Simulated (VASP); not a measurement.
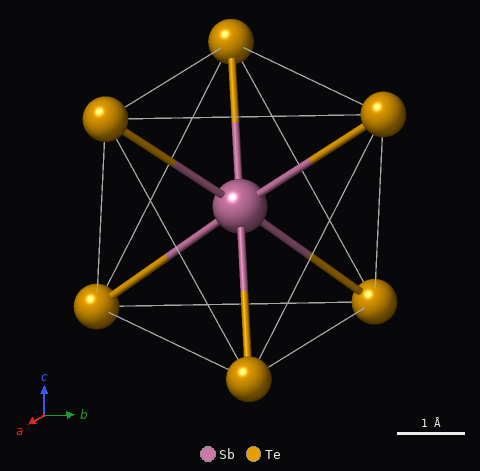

Coordination of Sb in GeSbTe3 (R3m). Shape measures S are computed against regular polyhedra or, for capped shapes, the nearer of the equal-edge and equal-bond forms. Origin: a cell listed in the Materials Project, as set up for an electronic-structure calculation.

Question: Name the coordination polyhedron and say how regular it is.

Answer: SbTe6: a slightly distorted octahedron (coordination number 6, S = 0.21; next best trigonal prism, S = 15.6).

Question: How long are the bonds?

Answer: 3 × Sb–Te 3.04 Å and 3 × Sb–Te 3.12 Å. The next neighbour, not counted, lies at 4.21 Å.

Timing: the PBE single point behind this (5 atoms in its input) took 16 min on one MPI rank of Intel Xeon Platinum 8375C (Ice Lake). The host was shared with other jobs, which can slow a run.
